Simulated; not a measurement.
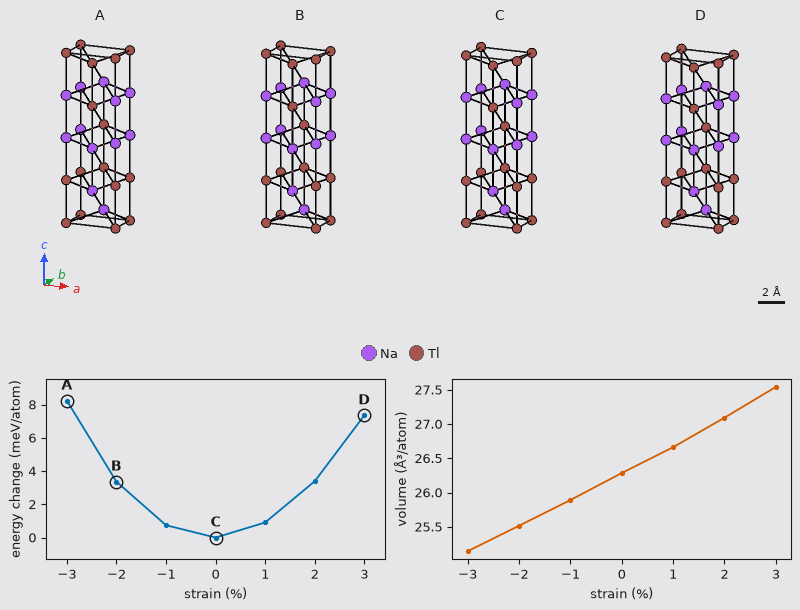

Members of a series of calculations on crystalline NaTl (set up in Fd-3m), marked on the first curve. A ball-and-stick model of the conventional cell (3 times the calculation's cell), seen slightly off an axis. Lengths and directions refer to the drawn axes.

Theory: DFT r2SCAN, scalar-relativistic, plane waves, PAW. Set-up: plane-wave cutoff 500 eV; k-point mesh 12 × 12 × 12; occupations gaussian; smearing width 0.1 eV; no spin polarisation.

Which kind of strain is it, and how does the structure respond?

Answer. Biaxial strain in the a–b plane, c and atoms relaxed. A (strain −3.0 %): energy change 8.2 meV/atom, volume 25.14 Å³ per atom. B (strain −2.0 %): energy change 3.4 meV/atom, volume 25.51 Å³ per atom. C (strain 0.0 %): energy change 0.0 meV/atom, volume 26.28 Å³ per atom. D (strain 3.0 %): energy change 7.3 meV/atom, volume 27.54 Å³ per atom. The rest compares A with D. Cell: a = b 5.139 → 5.457 Å (+6.2 %), c 13.193 → 12.817 Å (−2.9 %). Volume +9.5 %. Among the bonded contacts that change: Tl–Tl 3.155 → 3.331 Å, Na–Tl 3.167 → 3.327 Å, Na–Na 3.168 → 3.321 Å.

Wall-clock times with 4 atoms in the input, where recorded: r2SCAN single point, 28 s; r2SCAN cell relaxation (6 runs), 3.3 to 4.9 min each. They ran on one thread of Arm Neoverse V1. Each time covers all that its run computed. The hosts were shared, so the times are rough. The program was a development build.
